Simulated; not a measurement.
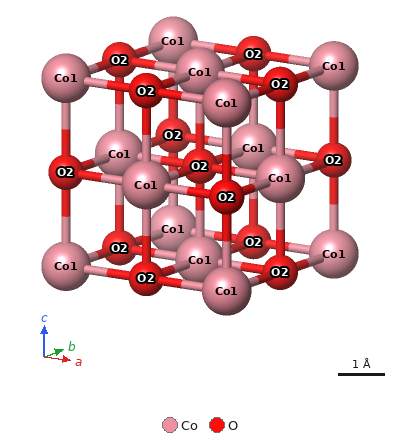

Figure 1. The structure (ball-and-stick view of the cell 4 times as large as that of the calculation, set on its symmetry axes, seen at an oblique angle; atoms are numbered from 1 in the order of the input). An atom can appear more than once, as a periodic image. Near neighbours in the periodic cell (some may lie outside the picture): Co has 6 O at 2.13 Å; O has 6 Co at 2.13 Å.

**Band-structure calculation of CoO**

CoO (2 atoms in the cell), computed with DFT LDA, scalar-relativistic, plane waves, PAW, spin-polarised.

The structure derives from an entry of the Crystallography Open Database. It belongs to a series of runs on one base structure; here: exchange couplings, spin waves and anisotropy by the force theorem. Figures and captions count atoms from 1; the log counts them from 0 in places.

## Input
```yaml
crystal:
  lattice:
    - [0.0, 2.1315016559, 2.1315016559]
    - [2.1315016559, 0.0, 2.1315016559]
    - [2.1315016559, 2.1315016559, 0.0]
  atoms:
    - { symbol: Co, position: [0.0, 0.0, 0.0], spin: 2.7 }
    - { symbol: O, position: [0.5, 0.5, 0.5] }
basis:
  ecutwfc: 420
  ecutrho_ratio: 4
kpoints:
  mp_grid: { grid: [12, 12, 12] }
  band_path:
    path:
      - [[0.0, 0.0, 0.0], [0.5, 0.0, 0.5], [0.625, 0.25, 0.625]]
      - [[0.375, 0.375, 0.75], [0.0, 0.0, 0.0], [0.5, 0.5, 0.5], [0.5, 0.25, 0.75], [0.5, 0.0, 0.5]]
    npoints: 6
hamiltonian:
  xc: lda
scf:
  occupations: { method: gaussian, width: 0.05 }
  lower_state_search: "off"
output:
  forces: true
  stress: true
  eigenvalues: true
  populations: true
  eigenstates:
    nscf_kmesh: { grid: [12, 12, 12] }
    top_band: c28
    exchange_couplings: { magnetic: [{ site: 0 }] }
    magnetocrystalline_anisotropy: {}
magnetization:
  spin_polarized: true
checkpoint:
  read: start.run
  write: ck
  compress: false
  write_wavefunctions: false
  write_every: 100000
```

Machine: 4 threads of Arm Neoverse V2, 24 GiB of memory available, shared host.

Run as:
```bash
dft run input.yaml --threads 4 --pin off --max-ram 9216MiB --backend cpu --events-out ev --progress --plain --runs-dir out
```

## What the program printed
```
Warning: checkpoint.read: spin seed differs: saved 3457282e9df6…, current 28adb6fd6400…; the loaded state replaces the seed-built initial guess (but the starting_ns of a DFT+U solve that opens without the state's occupation matrices), so the run may converge into the producing seed's basin, or, where the symmetry group that follows from this deck's starting moments and starting_ns does not hold the saved magnetisation, lose that magnetisation at its first build. Where atoms have moved since the state was saved, this difference can also decide whether moments are moved with them. A self-consistent run of this deck without the state starts from its starting moments and, under a DFT+U term, its starting_ns
Engine: dft, aarch64-unknown-linux-gnu
Pseudopotentials: kind: paw
Pseudopotential: Co, paw, valence charge 17, recommended cutoff 420 eV (normal), Co.paw
Pseudopotential: O, paw, valence charge 6, recommended cutoff 420 eV (normal), O.paw
Functional definition: SPW92
  exchange = slater_x
  correlation = pw_c
Crystal: 2 atoms, lattice volume = 19.368 Å³
Basis set: ecut = 420 eV, 339 PW (Γ)
Bands: 17, of which v1, the nominal top of the filled ones, is band 12 counted from 1 (11 counted from 0)
Symmetry: 48 space group operations
Space group: Fm-3m (ITA 225), of the structure as read, at distance tolerance 2.7e-5 Å
Magnetic group: BNS 225.116 (UNI 1618), of the structure as read, at distance tolerance 2.7e-5 Å
k-points: 72 of 1728
Non-local potential: Co, projectors of the file, l = 0: 3, l = 1: 2, l = 2: 3, l = 3: 1
Non-local potential: O, projectors of the file, l = 0: 2, l = 1: 2, l = 2: 1
PAW form: soft (Blöchl's): semilocal exchange-correlation on the pseudo side does not see the compensation charge
PAW frozen core: Co, regenerated for the run's functional, and the local potential with it (the file was generated under x = pbe(κ = 0.804, μ = 0.2195149727645171), c = pbe(β = 0.06672455060314922))
PAW frozen core: O, regenerated for the run's functional, and the local potential with it (the file was generated under x = pbe(κ = 0.804, μ = 0.2195149727645171), c = pbe(β = 0.06672455060314922))
PAW one-centre angular grid: Co, 590 points (default); XC on 64 Gauss nodes
PAW one-centre angular grid: O, 110 points (default); XC on 64 Gauss nodes
Initial density: read from a saved state, or passed on in memory by an earlier SCF of this step, an earlier step, the calling program or the single point that the run made first
Stability of the state it starts from, as read at its close in the collinear treatment: not read negative (Ritz values of 1 − χ₀K, real part plus size of imaginary part, from 0.40 to 0.80, by its mixing steps under the symmetry group of the SCF that read it); its run was given moments
Starting moments: Σ|m| = 2.7 μB on 1 of 2 sites; this step starts from the density that it was given
Initial wavefunctions: pseudopotential atomic-orbital guess
Functional: x = slater, c = lda
iter 1 solved again at ethr=5.63e-9 eV; its pass at ethr=3.10e-3 eV (dr2=1.30e-6 eV) is discarded
SCF iter   1: F=—  HF=-5616.273037 eV  |F-HF|=—  |Δ(HF+E_count)|=         —  Δρ=1.93e-4 (↑1.66e-4 ↓1.93e-4)  dr2=2.19e-7  dr2_m=5.59e-6  M=2.925 μB ∫|m|=2.937 μB  β_m=0.30  ethr=5.63e-9  ⟨swp⟩=3.2  Hψ=18195  notcnv=0
preconditioner: auto → none  [metal: Δε(μ)=0.001 eV  Ē_g=13.499 eV  σ=0.050 eV  W_gap=0.01  n_scr=8 (ndim 8)  ℏωp=32.7 eV  f_vac=0.000  D(μ)=4.09/eV (n_scr^D=64)]
SCF iter   2: F=—  HF=-5616.273038 eV  |F-HF|=—  |Δ(HF+E_count)|=   7.04e-7  Δρ=1.46e-4 (↑1.40e-4 ↓1.46e-4)  dr2=6.68e-8  dr2_m=3.54e-6  M=2.925 μB ∫|m|=2.936 μB  β_m=0.62  ethr=4.35e-10  ⟨swp⟩=3.7  Hψ=10114  notcnv=0
SCF iter   3: F=—  HF=-5616.273041 eV  |F-HF|=—  |Δ(HF+E_count)|=   3.20e-6  Δρ=2.85e-4 (↑1.09e-4 ↓2.85e-4)  dr2=1.30e-5  dr2_m=4.52e-6  M=2.923 μB ∫|m|=2.935 μB  β_m=0.19  ethr=2.91e-10  ⟨swp⟩=5.4  Hψ=10809  notcnv=0  recentre
SCF iter   4: F=—  HF=-5616.273039 eV  |F-HF|=—  |Δ(HF+E_count)|=   2.14e-6  Δρ=7.79e-5 (↑7.79e-5 ↓6.48e-5)  dr2=1.42e-7  dr2_m=8.52e-7  M=2.925 μB ∫|m|=2.936 μB  β_m=0.47  ethr=2.91e-10  ⟨swp⟩=2.8  Hψ=4474  notcnv=0
SCF iter   5: F=-5616.273039 eV  HF=-5616.273039 eV  |F-HF|=1.45e-9  |Δ(HF+E_count)|=   3.26e-7  Δρ=1.44e-5 (↑7.86e-6 ↓1.44e-5)  dr2=8.06e-9  dr2_m=1.82e-8  M=2.924 μB ∫|m|=2.935 μB  ethr=2.91e-10  ⟨swp⟩=2.0  Hψ=8040  notcnv=0
SCF 1 converged in 5 iterations: F = -5616.273039 eV  dr2 = 8.06e-9
  greatest PAW one-centre occupation: 1.004 electrons in one spin orbital (limit 2), on the Co atom at site 0 (counted from 0), in its partial waves of l = 1
```

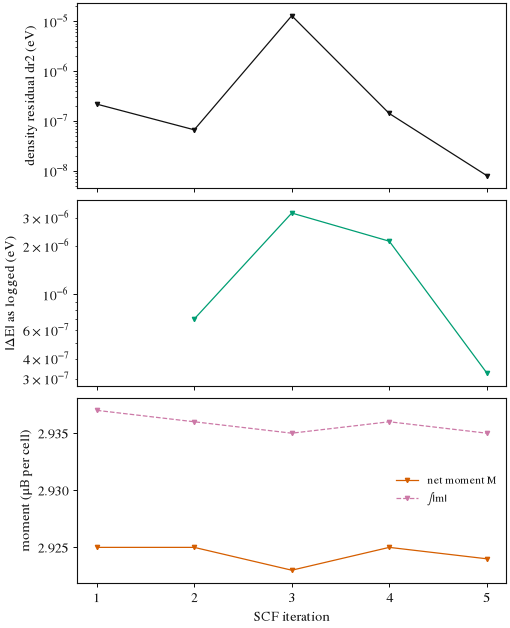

Figure 2. Convergence of the self-consistent field: density residual dr2, size of the energy change and magnetic moment against the SCF iteration. The residual comes down, with one marked jump up, by a factor of about 200, at step 3. The net moment stays at 2.9 μB per cell.

```
NSCF: frozen V_eff on 38 k-points
NSCF: frozen V_eff on 72 k-points
Magnetocrystalline anisotropy: 0 of 72 k-points coupled
Magnetocrystalline anisotropy: 64 of 72 k-points coupled
Magnetocrystalline anisotropy: 72 of 72 k-points coupled
Exchange couplings: 0 of 2 parts done
Exchange couplings: 1 of 2 parts done
Exchange couplings: 0 of 4 parts done
Exchange couplings: 1 of 4 parts done
Exchange couplings: 2 of 4 parts done
Exchange couplings: 3 of 4 parts done
SCF converged after 5 iterations
Magnetization: 2.9237 μB (12.9619 up, 10.0381 down)
Absolute magnetization: 2.9351 μB (∫|ρ↑−ρ↓|, with the PAW one-centre terms)
Spin contamination: 0.0074 ħ² per cell (⟨S²⟩ above its minimum at these occupations)
Per-site moments (μB) at R_I (Å): [(2.4517495811397865, 0.8792444330587501), (0.3536546823414997, 0.8792444330587501)]
Free energy (F): -5616.273039 eV
Harris-Foulkes:  -5616.273039 eV  (|F-HF|=1.45e-9)
Internal energy: -5616.267923 eV  (E = F + TS)
E sigma→0 (E₀):  -5616.270481 eV
Entropy (-TS):   -0.005116 eV (-2.558 meV/atom)
Fermi energy:    13.510477 eV
--- Per-component energies (eV) ---
  E_band       = -310.857020
  E_kinetic    = 615.975501
  E_local      = -3439.789154  (includes V_loc(G=0)·N_el)
  E_nonlocal   = 519.958449
  E_hartree    = 1406.667869
  E_xc         = -225.513578
  E_vxc        = -291.826451  (∫ρ·V_xc dr)
  E_paw        = -1602.021859  (= ΣΔE_a)
  E_vpaw       = -528.511580  (= ΣTr[D̂ρ^β])
  E_aug_tail   = 0.002496  (compensation charges beyond the density's cutoff)
  E_ewald      = -2892.062819
  E_core_change = 0.515172  (= ΣΔE_core)
  E_smearing   = -0.005116  (= −TS)
  E_closure    = -0.000000  (closes the sum)
  Σ components = -5616.273039   (vs F -5616.273039, Δ=0.00e0)
--- Forces (eV/Å), atoms counted from 1 ---
  atom   1  Co    -0.00000000    -0.00000000    -0.00000000
  atom   2  O      0.00000000     0.00000000     0.00000000
  max |Σ_I F_I| component: 2.69e-29 eV/Å
--- Stress (GPa, compression-positive) ---
      -19.008781      -0.000000       0.000000
       -0.000000     -19.008781      -0.000000
       -0.000000       0.000000     -19.008781
  P = ⅓ Tr σ = -19.0088 GPa (-190.088 kbar)
--- Band table (eV; the first three rows and the last of 144) ---
  k-point 0 ↑: bands = ["-82.5402", "-46.1965", "-46.1965", "-46.1965", "-6.6281", "10.1621", "10.1621", "10.1621", "10.3653", "10.3653", "10.3653", "10.3747", "10.3747", "14.2930", "29.9744", "31.2607", "31.2607"]
  k-point 1 ↑: bands = ["-82.5400", "-46.1991", "-46.1969", "-46.1969", "-6.5534", "9.4181", "9.4883", "9.4883", "10.4138", "10.4138", "10.6551", "11.0752", "11.0752", "14.7809", "28.5334", "30.9943", "30.9943"]
  k-point 2 ↑: bands = ["-82.5394", "-46.2063", "-46.1978", "-46.1978", "-6.3423", "8.2647", "8.7952", "8.7952", "10.5461", "10.5461", "10.8616", "11.8499", "11.8499", "15.8324", "26.5175", "30.0265", "30.0265"]
  k-point 71 ↓: bands = ["-79.6423", "-43.4162", "-43.4162", "-43.4043", "-4.5795", "7.7661", "7.7661", "8.2853", "13.1409", "13.1409", "13.6968", "13.9716", "14.7169", "22.0774", "23.8036", "23.8036", "26.4692"]
--- Löwdin populations: 2 sites ---
  site symbol       q [e]    m [muB]
     0     Co     15.9493     2.4859
     1      O      6.9236     0.4441
  spilling = 0.005525 (of n_electrons = 23.000000)
```

## File populations.tsv
```
# site	symbol	l	j	q_up	q_dn
# orbitals = lowdin
# n_electrons = 23.000000
# spilling = 0.005525
0	Co	0_3S	-	0.996568	0.996683
0	Co	0_4S	-	0.256116	0.236427
0	Co	1_3P	-	2.999252	2.998566
0	Co	2_3D	-	4.965671	2.500006
1	O	0_2S	-	0.940215	0.897053
1	O	1_2P	-	2.743664	2.342709
```

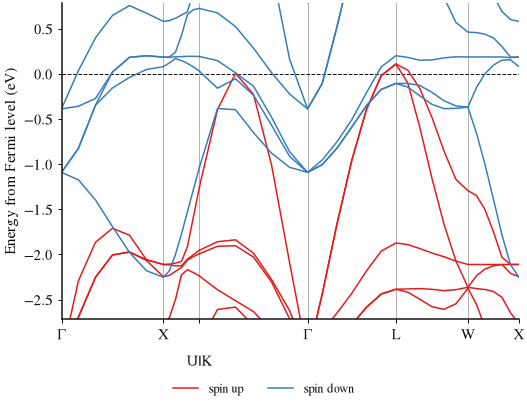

Figure 3. Band structure along Γ–X–U|K–Γ–L–W–X, with energies from the Fermi level. Bands cross the Fermi level: a metal at this level of theory.

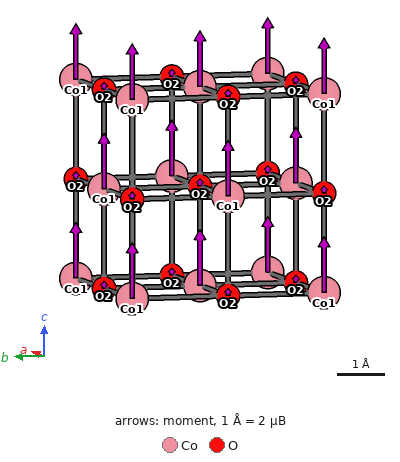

Figure 4. Magnetic moments of the sites as pink arrows (ball-and-stick view of the cell 4 times as large as that of the calculation, set on its symmetry axes, seen at an oblique angle; atoms are numbered from 1 in the order of the input); small moments hardly show. The run is collinear, so the axis drawn is arbitrary. Site moments: Co1 (2.45 μB); O2 (0.35 μB). They are counted near the atoms and needn't add up to the moment of the cell.

## Summary

```csv
quantity,value
outcome,converged
space group (tolerance 0.01 Å),Fm-3m (225)
electrons treated,23
free energy,−5616.2730 eV
Fermi energy,13.510 eV
gap on the k-point mesh,none (metallic)
net moment of the cell,2.92 μB
integrated absolute moment,2.94 μB
pressure,−19.01 GPa
largest force (length of the vector),under 0.001 eV/Å
wall time,41 s (CPU time 2.6 min)
peak memory,0.84 GiB
```

## Notes

Warnings of the run: no lower state was ruled out. The cell is under a tension of 19.0 GPa at this level, so it is not at its volume of zero pressure.
